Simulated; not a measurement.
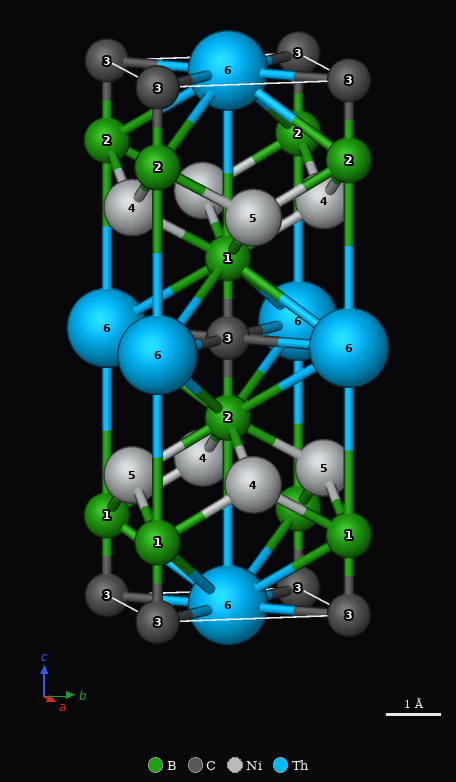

Fig. 1: The structure as given in the input (ball-and-stick view of the cell 2 times as large as that of the calculation, set on its symmetry axes, seen slightly off an axis; atoms are numbered from 1 in the order of the input).

Density-of-states calculation, with input and output: ThNi$_{2}$B$_{2}$C (part 1 of 2)

- system: ThNi$_{2}$B$_{2}$C (I4/mmm, 6 atoms in the cell)
- method: DFT PBE+U by linear response, scalar-relativistic, plane waves, PAW, spin-polarised

The structure derives from a Materials Project entry. It belongs to a series of runs on one base structure; here: U by linear-response. Figures and captions count atoms from 1; the log counts them from 0 in places.

Input file
```yaml
crystal:
  lattice:
    - [-1.8526775795, 1.8526775795, 5.0519294368]
    - [1.8526775795, -1.8526775795, 5.0519294368]
    - [1.8526775795, 1.8526775795, -5.0519294368]
  atoms:
    - { symbol: B, position: [0.1491430826, 0.1491430826, 0.0] }
    - { symbol: B, position: [0.8508569174, 0.8508569174, 0.0] }
    - { symbol: C, position: [0.0, 0.0, 0.0] }
    - { symbol: Ni, position: [0.75, 0.25, 0.5], spin: 0.8 }
    - { symbol: Ni, position: [0.25, 0.75, 0.5], spin: -0.8 }
    - { symbol: Th, position: [0.5, 0.5, 0.0] }
basis:
  ecutwfc: 420
  ecutrho_ratio: 4
kpoints:
  mp_grid: { grid: [10, 10, 10] }
hamiltonian:
  xc: pbe
  hubbard:
    sites: [{ species: Th, l: f, u_eff: linear-response }]
    lr: { qmesh: [2, 2, 2] }
    projectors: all-electron-atomic
scf:
  occupations: { method: gaussian, width: 0.05 }
output:
  forces: true
  stress: true
  eigenvalues: true
  populations: true
  hubbard: { sites: [{ species: Th, l: f }] }
  dos: { projected: true, de: 0.02 }
  write_density: true
  write_potential: true
  elf: true
  volumetric_format: npy
magnetization:
  spin_polarized: true
```

Machine: 8 threads of Arm Neoverse V2, 24 GiB of memory available, shared host.

Command:
```bash
dft run input.yaml --threads 8 --pin off --max-ram 12288MiB --backend cpu --events-out ev --progress --plain --runs-dir out
```

Log
```
Warning: output.stress: scf.convergence.dr2_threshold = 1e-7 eV (the SCF's general default) is looser than the 6e-10 eV advised for a printed stress (1e-10 eV for each atom of the cell: 6). What an SCF threshold leaves in a stress goes as its square root, and in the free energy as the threshold itself, and one threshold admits the most on a small cell: of the crystals measured, under no hybrid functional and no lock of the moments, on runs that ended without the residual-converged pass, on stresses that held no estimate of that error, the worst erred by over 100 MPa in a component at 1e-7 eV an atom and by under 5 at 1e-10. Set scf.convergence.dr2_threshold to 6e-10 eV or tighter. The threshold is an SCF's pass mark: one that does not reach it within its budget of iterations ends unconverged, or closes short of it on a stop that the run arms, and scf.convergence.dr2_threshold's page says what that costs each kind of run
B: projections on atomic orbitals take those of the free atom [He] 2s2 2p1, of charge +0.00 (hamiltonian.pseudopotentials.projection_atoms); the dataset's partial waves leave at most 3.0e-9 of an orbital's norm unspanned inside its sphere
C: projections on atomic orbitals take those of the free atom [He] 2s2 2p2, of charge +0.00 (hamiltonian.pseudopotentials.projection_atoms); the dataset's partial waves leave at most 3.7e-9 of an orbital's norm unspanned inside its sphere
Ni: projections on atomic orbitals take those of the free atom [Ne] 3s2 3p6 3d8 4s2, of charge +0.00 (hamiltonian.pseudopotentials.projection_atoms); the dataset's partial waves leave at most 1.6e-6 of an orbital's norm unspanned inside its sphere
Th: projections on atomic orbitals take those of the free atom [Xe 4f14 5d10] 5f0 6s2 6p6 6d2 7s2, of charge +0.00 (hamiltonian.pseudopotentials.projection_atoms); the dataset's partial waves leave at most 9.8e-5 of an orbital's norm unspanned inside its sphere
Engine: dft, aarch64-unknown-linux-gnu
Pseudopotentials: kind: paw
Pseudopotential: B, paw, valence charge 3, recommended cutoff 420 eV (normal), B.paw
Pseudopotential: C, paw, valence charge 4, recommended cutoff 420 eV (normal), C.paw
Pseudopotential: Ni, paw, valence charge 18, recommended cutoff 420 eV (normal), Ni.paw
Pseudopotential: Th, paw, valence charge 12, recommended cutoff 420 eV (normal), Th.paw
Functional definition: PBE
  parameter kappa = 0.804
  parameter beta = 0.06672455060314922
  exchange = pbe_x(kappa = kappa, mu = beta*pi^2/3)
  correlation = pbe_c(beta = beta)
davidson cushion auto → off  (block headroom 7 ≥ Hubbard manifold empty extent 7; pin scf.eigensolver.cushion to override)
LR-U cycle 1: input U_eff = [0.000] eV
Crystal: 6 atoms, lattice volume = 69.361 Å³
Basis set: ecut = 420 eV, 1349 PW (Γ), exchange–correlation on 80×80×80 points (8 copies of the dense FFT grid, shifted against one another)
Bands: 36, of which v1, the nominal top of the filled ones, is band 29 counted from 1 (28 counted from 0)
Symmetry: 8 space group operations
Space group: I-4m2 (ITA 119), of the structure as read, at distance tolerance 4.1e-5 Å
Magnetic group: BNS 139.538 (UNI 1198), of the structure as read, at distance tolerance 4.1e-5 Å
k-points: 102 of 1000 (time reversal used)
Non-local potential: B, projectors of the file, l = 0: 2, l = 1: 2, l = 2: 1
Non-local potential: C, projectors of the file, l = 0: 2, l = 1: 2, l = 2: 1
Non-local potential: Ni, projectors of the file, l = 0: 3, l = 1: 2, l = 2: 3, l = 3: 1
Non-local potential: Th, projectors of the file, l = 0: 3, l = 1: 2, l = 2: 2, l = 3: 3
PAW form: soft (Blöchl's): semilocal exchange-correlation on the pseudo side does not see the compensation charge
PAW one-centre angular grid: B, 110 points (default); XC on 64 Gauss nodes
PAW one-centre angular grid: C, 110 points (default); XC on 64 Gauss nodes
PAW one-centre angular grid: Ni, 590 points (default); XC on 64 Gauss nodes
PAW one-centre angular grid: Th, 590 points (default); XC on 64 Gauss nodes
Initial density: superposition of atomic densities (chi_scale 0.1, normalization cell, long waves kept (reshape's long-wave potential 0.01 eV rms))
Starting moments: Σ|m| = 1.6 μB on 2 of 6 sites
Starting magnetic order: antiferromagnet; an inversion exchanges its spin sublattices: spin-degenerate at every k-point
Initial wavefunctions: pseudopotential atomic-orbital guess
Functional: x = pbe(κ = 0.804, μ = 0.2195149727645171), c = pbe(β = 0.06672455060314922)
iter 1 solved again at ethr=2.26e-2 eV; its pass at ethr=1.00e-1 eV (dr2=1.31e1 eV) is discarded
SCF iter   1: F=—  HF=-25480.464419 eV  |F-HF|=—  |Δ(HF+E_count)|=         —  Δρ=7.28e-2 (↑7.28e-2 ↓7.28e-2)  dr2=1.29e1  dr2_m=5.06e-1  M=0.000 μB ∫|m|=0.845 μB  β_m=0.30  ethr=2.26e-2  ⟨swp⟩=2.1  Hψ=36349  notcnv=0
preconditioner: auto → Kerker (q_TF=auto, 2.648 Å⁻¹)  [metal: Δε(μ)=0.006 eV  Ē_g=8.396 eV  σ=0.050 eV  W_gap=0.07  n_scr=24 (ndim 8)  ℏωp=28.2 eV  f_vac=0.000  D(μ)=5.37/eV (n_scr^D=62)]
spin=Collinear: Kerker preconditioning applied to the charge; magnetization (m = ρ↑ − ρ↓) channel mixes plain (no charge-response kernel on spin).
SCF iter   2: F=—  HF=-25479.612088 eV  |F-HF|=—  |Δ(HF+E_count)|=   8.52e-1  Δρ=6.39e-2 (↑6.38e-2 ↓6.39e-2)  dr2=6.28e0  dr2_m=8.52e-1  M=-0.000 μB ∫|m|=0.427 μB  β_m=0.30  ethr=2.23e-2  ⟨swp⟩=3.1  Hψ=16150  notcnv=0
SCF iter   3: F=—  HF=-25479.039776 eV  |F-HF|=—  |Δ(HF+E_count)|=   5.72e-1  Δρ=3.03e-2 (↑3.03e-2 ↓3.03e-2)  dr2=1.51e0  dr2_m=3.78e-1  M=0.000 μB ∫|m|=0.460 μB  β_m=0.30  ethr=1.08e-2  ⟨swp⟩=3.0  Hψ=15067  notcnv=0
SCF iter   4: F=—  HF=-25478.868177 eV  |F-HF|=—  |Δ(HF+E_count)|=   1.72e-1  Δρ=2.46e-2 (↑2.45e-2 ↓2.46e-2)  dr2=3.15e-1  dr2_m=2.63e-1  M=-0.000 μB ∫|m|=0.390 μB  β_m=0.30  ethr=2.60e-3  ⟨swp⟩=5.7  Hψ=22906  notcnv=0  defer=7
SCF iter   5: F=—  HF=-25478.864082 eV  |F-HF|=—  |Δ(HF+E_count)|=   4.10e-3  Δρ=2.26e-2 (↑2.26e-2 ↓2.22e-2)  dr2=4.29e-1  dr2_m=2.11e-1  M=0.000 μB ∫|m|=0.295 μB  β_m=0.30  ethr=5.43e-4  ⟨swp⟩=5.5  Hψ=21635  notcnv=0  defer=39
iter 6 solved again at ethr=3.43e-5 eV; its pass at ethr=5.43e-4 eV (dr2=1.99e-2 eV) is discarded
SCF iter   6: F=—  HF=-25478.840139 eV  |F-HF|=—  |Δ(HF+E_count)|=   2.39e-2  Δρ=1.48e-2 (↑1.38e-2 ↓1.48e-2)  dr2=1.32e-2  dr2_m=1.29e-1  M=-0.001 μB ∫|m|=0.262 μB  β_m=0.30  ethr=3.43e-5  ⟨swp⟩=5.9  Hψ=35383  notcnv=0  defer=110
eigensolver tolerance schedule: the retry pair's looser diagonalisation over-reported the residual by 0.51 of it (diagonalisation noise at 0.56 of the residual, at the tolerance the schedule requests for it); recorded, not acted on — ethr = c·dr2/N_el stays at c = 1.0e-1
SCF iter   7: F=—  HF=-25478.845626 eV  |F-HF|=—  |Δ(HF+E_count)|=   5.49e-3  Δρ=1.22e-2 (↑1.22e-2 ↓1.11e-2)  dr2=3.00e-3  dr2_m=8.57e-2  M=0.000 μB ∫|m|=0.224 μB  β_m=0.30  ethr=2.28e-5  ⟨swp⟩=4.3  Hψ=17092  notcnv=0  defer=41
SCF iter   8: F=—  HF=-25478.851022 eV  |F-HF|=—  |Δ(HF+E_count)|=   5.40e-3  Δρ=1.05e-2 (↑8.73e-3 ↓1.05e-2)  dr2=2.50e-3  dr2_m=5.84e-2  M=-0.001 μB ∫|m|=0.189 μB  β_m=0.30  ethr=5.17e-6  ⟨swp⟩=4.2  Hψ=16903  notcnv=0  defer=15
SCF iter   9: F=—  HF=-25478.854754 eV  |F-HF|=—  |Δ(HF+E_count)|=   3.73e-3  Δρ=8.05e-3 (↑8.05e-3 ↓7.85e-3)  dr2=4.97e-4  dr2_m=4.00e-2  M=0.000 μB ∫|m|=0.160 μB  β_m=0.30  ethr=4.31e-6  ⟨swp⟩=3.8  Hψ=16602  notcnv=0  defer=8
Mixer restart at iter 9: flushing history
spin-set hold released at iteration 9 (site moments contracting): the magnetisation degrees of freedom join the quasi-Newton model from the next iteration; the mixer history was flushed
SCF iter  10: F=—  HF=-25478.857110 eV  |F-HF|=—  |Δ(HF+E_count)|=   2.36e-3  Δρ=6.77e-3 (↑6.45e-3 ↓6.77e-3)  dr2=1.31e-4  dr2_m=2.78e-2  M=-0.000 μB ∫|m|=0.134 μB  β_m=0.48  ethr=8.56e-7  ⟨swp⟩=4.8  Hψ=17532  notcnv=0  defer=6
SCF iter  11: F=—  HF=-25478.866308 eV  |F-HF|=—  |Δ(HF+E_count)|=   9.20e-3  Δρ=6.93e-3 (↑6.93e-3 ↓4.11e-3)  dr2=5.89e-2  dr2_m=2.82e-3  M=0.001 μB ∫|m|=0.049 μB  β_m=0.41  ethr=2.25e-7  ⟨swp⟩=6.2  Hψ=29117  notcnv=0  defer=7
SCF iter  12: F=—  HF=-25478.862484 eV  |F-HF|=—  |Δ(HF+E_count)|=   3.82e-3  Δρ=8.08e-4 (↑8.08e-4 ↓7.49e-4)  dr2=1.21e-3  dr2_m=2.29e-5  M=0.000 μB ∫|m|=0.009 μB  β_m=0.36  ethr=2.25e-7  ⟨swp⟩=6.3  Hψ=28609  notcnv=0  defer=4
SCF iter  13: F=—  HF=-25478.862445 eV  |F-HF|=—  |Δ(HF+E_count)|=   3.93e-5  Δρ=5.28e-4 (↑5.17e-4 ↓5.28e-4)  dr2=5.60e-4  dr2_m=1.30e-5  M=0.000 μB ∫|m|=0.008 μB  β_m=0.32  ethr=2.25e-7  ⟨swp⟩=5.0  Hψ=20175  notcnv=0  defer=6
SCF iter  14: F=—  HF=-25478.862415 eV  |F-HF|=—  |Δ(HF+E_count)|=   2.99e-5  Δρ=2.02e-4 (↑1.70e-4 ↓2.02e-4)  dr2=5.19e-5  dr2_m=9.81e-6  M=0.000 μB ∫|m|=0.008 μB  β_m=0.62  ethr=2.25e-7  ⟨swp⟩=3.5  Hψ=15099  notcnv=0  defer=2
SCF iter  15: F=—  HF=-25478.862434 eV  |F-HF|=—  |Δ(HF+E_count)|=   1.91e-5  Δρ=7.77e-5 (↑7.77e-5 ↓7.07e-5)  dr2=9.57e-6  dr2_m=8.62e-7  M=0.000 μB ∫|m|=0.002 μB  β_m=0.81  ethr=8.95e-8  ⟨swp⟩=4.1  Hψ=17917  notcnv=0  defer=2
SCF iter  16: F=—  HF=-25478.862436 eV  |F-HF|=—  |Δ(HF+E_count)|=   2.33e-6  Δρ=5.39e-5 (↑5.39e-5 ↓4.19e-5)  dr2=4.54e-6  dr2_m=1.70e-7  M=0.000 μB ∫|m|=0.001 μB  β_m=0.84  ethr=1.65e-8  ⟨swp⟩=3.2  Hψ=14315  notcnv=0  defer=2
SCF iter  17: F=—  HF=-25478.862436 eV  |F-HF|=—  |Δ(HF+E_count)|=   1.58e-7  Δρ=6.23e-6 (↑6.23e-6 ↓4.40e-6)  dr2=2.54e-8  dr2_m=1.35e-8  M=0.000 μB ∫|m|=0.000 μB  β_m=0.92  ethr=7.82e-9  ⟨swp⟩=3.2  Hψ=14856  notcnv=0  defer=1
SCF iter  18: F=—  HF=-25478.862436 eV  |F-HF|=—  |Δ(HF+E_count)|=   1.05e-7  Δρ=6.91e-6 (↑6.91e-6 ↓3.92e-6)  dr2=5.07e-8  dr2_m=6.28e-9  M=0.000 μB ∫|m|=0.000 μB  β_m=0.92  ethr=4.38e-11  ⟨swp⟩=5.8  Hψ=27324  notcnv=0  defer=2
SCF iter  19: F=—  HF=-25478.862436 eV  |F-HF|=—  |Δ(HF+E_count)|=   1.14e-9  Δρ=3.08e-6 (↑3.08e-6 ↓2.58e-6)  dr2=1.68e-8  dr2_m=2.36e-10  M=0.000 μB ∫|m|=0.000 μB  β_m=0.84  ethr=4.38e-11  ⟨swp⟩=4.5  Hψ=18022  notcnv=0
SCF iter  20: F=—  HF=-25478.862436 eV  |F-HF|=—  |Δ(HF+E_count)|=   1.11e-9  Δρ=1.30e-6 (↑1.30e-6 ↓8.57e-7)  dr2=2.52e-9  dr2_m=6.32e-11  M=0.000 μB ∫|m|=0.000 μB  β_m=0.92  ethr=2.89e-11  ⟨swp⟩=2.0  Hψ=13310  notcnv=0
SCF iter  21: F=—  HF=-25478.862436 eV  |F-HF|=—  |Δ(HF+E_count)|=  4.00e-11  Δρ=3.39e-7 (↑8.03e-8 ↓3.39e-7)  dr2=1.06e-10  dr2_m=1.30e-11  M=0.000 μB ∫|m|=0.000 μB  β_m=0.96  ethr=4.34e-12  ⟨swp⟩=3.5  Hψ=15494  notcnv=0
SCF iter  22: F=—  HF=-25478.862436 eV  |F-HF|=—  |Δ(HF+E_count)|=  2.55e-11  Δρ=3.87e-7 (↑2.39e-7 ↓3.87e-7)  dr2=2.17e-10  dr2_m=3.77e-12  M=0.000 μB ∫|m|=0.000 μB  β_m=0.96  ethr=1.34e-12 (applied; sched 1.00e-12)  ⟨swp⟩=2.2  Hψ=13351  notcnv=0
SCF iter  23: F=—  HF=-25478.862436 eV  |F-HF|=—  |Δ(HF+E_count)|=  1.09e-11  Δρ=1.40e-7 (↑6.50e-8 ↓1.40e-7)  dr2=1.23e-11  dr2_m=3.25e-12  M=0.000 μB ∫|m|=0.000 μB  β_m=0.83  ethr=1.30e-12 (applied; sched 1.00e-12)  ⟨swp⟩=2.0  Hψ=13310  notcnv=0
SCF iter  24: F=-25478.862436 eV  HF=-25478.862436 eV  |F-HF|=7.28e-12  |Δ(HF+E_count)|=  3.64e-12  Δρ=6.00e-8 (↑6.00e-8 ↓4.45e-8)  dr2=5.66e-12  dr2_m=2.65e-13  M=0.000 μB ∫|m|=0.000 μB  ethr=1.30e-12 (applied; sched 1.00e-12)  ⟨swp⟩=2.0  Hψ=13310  notcnv=0
WARN: the starting moments were not kept: the SCF closed with an absolute magnetisation of 1.1e-6 μB, where they sum to 1.6 μB in size (2 sites). That is at most 0.1 of that sum. Measured as dr2_m measures the in/out step, that magnetisation stands 8.7e-13 eV from none, at or under the dr2_threshold of 1.0e-11 eV: it is no larger than a step whose dr2_m would equal this threshold. The system may hold no moment; this SCF shows only that its start led to no more than that. To try another start: raise the starting moments (crystal.atoms[].spin, magnetization.per_species, magnetization.initial_magnetization, or on a non-collinear deck that types none of these the spinor_matrix: blocks that start its atoms; where the total moment is fixed, keep their sum and leave initial_magnetization as it is; typed ones take the place of any that the run laid by itself, positive ones on a crystal's lanthanoids without a Hubbard term where scf.initial_density.shell_occupations: [] is typed) or, if the notice of its spin-set hold's release reads "site moments contracting" or "site moments show no strong build", lengthen the hold (scf.mixing.spin_hold: { on: { confirm: 4 } }). Each may lead to a state that holds a moment.
SCF 1 converged in 24 iterations: F = -25478.862436 eV  dr2 = 5.66e-12
  greatest PAW one-centre occupation: 1.000 electrons in one spin orbital (limit 2), on the Ni atom at site 4 (counted from 0), in its partial waves of l = 1
LR-U reference ψ shed before the perturbed-orbit SCFs — 0.15 GiB of wavefunction and exchange-operator storage released
NSCF: frozen V_eff on 102 k-points
NSCF: frozen V_eff on 564 k-points
DFPT response loops at q = (0, -0.5, 0) (fractional): preconditioner auto → Kerker (q_TF=auto, 2.648 Å⁻¹) (partly filled bands, converged f_vac=0.000); β = 1.00, the filter's whole step (`scf.mixing.beta` (0.30) is not read by the response loops under this deck's `scf.mixing.preconditioner`; to damp them name `kerker` or `kerker_dos`, under which they read `scf.mixing.beta`, and type it under 1.00, their step now; both keys bind the ground state too); Broyden in place of MSR1
NSCF: frozen V_eff on 342 k-points
DFPT response loops at q = (0, 0, -0.5) (fractional): mixed as the last ones told, above
NSCF: frozen V_eff on 102 k-points
DFPT response loops at q = (0, 0, 0) (fractional): mixed as the last ones told, above
NSCF: frozen V_eff on 204 k-points
DFPT response loops at q = (-0.5, -0.5, -0.5) (fractional): mixed as the last ones told, above
LR-U cycle 1: largest |computed − input| of the U and V asked for = 1.4673 eV
LR-U result after 1 cycle(s), on the 2×2×2 q mesh at shift [0, 0, 0]:
  orbit [5]: n₀ = 1.1176, χ₀ = -0.3878 eV⁻¹, χ = -0.2472 eV⁻¹, U = 1.467 eV (written back: yes)
  q = [0.0000, 0.0000, 0.0000], weight 0.1250: sites [5] shifted on 102 pairs of k-points with 36 bands, 8 passes, the loops' stops and last bands leave some 1.6e-4 eV⁻¹ in χ
  q = [0.0000, 0.0000, -0.5000], weight 0.2500: sites [5] shifted on 171 pairs of k-points with 36 bands, 5 passes, the loops' stops and last bands leave some 1.7e-4 eV⁻¹ in χ
  q = [0.0000, -0.5000, 0.0000], weight 0.5000: sites [5] shifted on 282 pairs of k-points with 36 bands, 5 passes, the loops' stops and last bands leave some 1.9e-4 eV⁻¹ in χ
  q = [-0.5000, -0.5000, -0.5000], weight 0.1250: sites [5] shifted on 102 pairs of k-points with 36 bands, 5 passes, the loops' stops and last bands leave some 1.4e-4 eV⁻¹ in χ
```

Run time: the run behind this (6 atoms in its input) took 2.4 min of wall time on 8 threads of Arm Neoverse V2. The machine was shared with other jobs. The program was a development build.
